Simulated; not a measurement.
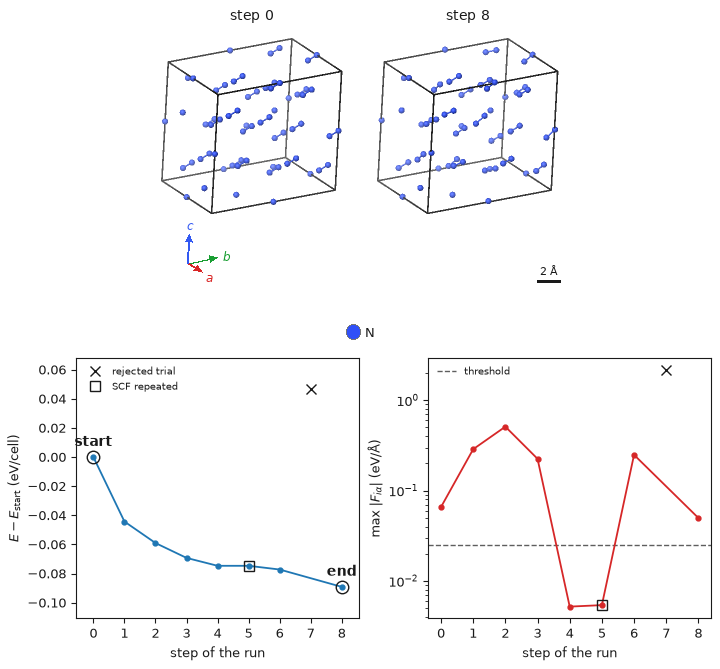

First and last geometry of a relaxation of a defect cell of composition N, with the history of the run. A ball-and-stick model of the cell of the calculation (origin shifted), seen slightly off an axis.

Case: N interstitial, charge +0, atoms relaxed at the host's cell.

The calculation used DFT PBEsol, scalar-relativistic, plane waves, PAW. Settings: plane-wave cutoff 420 eV; k-point mesh 2 × 2 × 2; occupations gaussian; smearing width 0.01 eV; mesh shifted by (0.5, 0.5, 0.5); collinear spin; atoms relaxed in a fixed cell; force threshold 0.025 eV/Å; at most 45 steps.

Question: Did the run converge, and what did it change?

Answer: The run was cut off at its time limit before the relaxation converged, so the last structure is only a point on the way. The largest moves, 0.38 Å, are those of N atoms. The cell stays as it was. Over 6 accepted moves (8 points after the start) the energy falls by 89.1 meV per cell of the calculation. The largest force component goes from 0.066 to 0.05 eV/Å. The line search rejected the trial step at point 7 of the run, counted from 0. 1 step only repeated the SCF at the same geometry. The forces were under the threshold at step 4 (counted from 0), but the run went on from there.

```
step  E − E(0), meV/atom  largest force component, eV/Å                         note
   0                0.00                         0.0659                             
   1               -0.90                         0.2874                             
   2               -1.20                         0.5104                             
   3               -1.41                         0.2251                             
   4               -1.52                         0.0052                             
   5               -1.52                         0.0054  same geometry, SCF repeated
   6               -1.58                         0.2490                             
   7                0.95                         2.1861                     rejected
   8               -1.82                         0.0498
```

Timing: the PBEsol relaxation behind this (49 atoms in its input) was stopped at its time limit after 7.7 min of wall time on 4 threads (processor not recorded). Command: `dft run input.yaml --threads 4 --pin off --max-ram 6144MiB --backend cpu --events-out ev --progress --plain --runs-dir out`. The program was a development build.
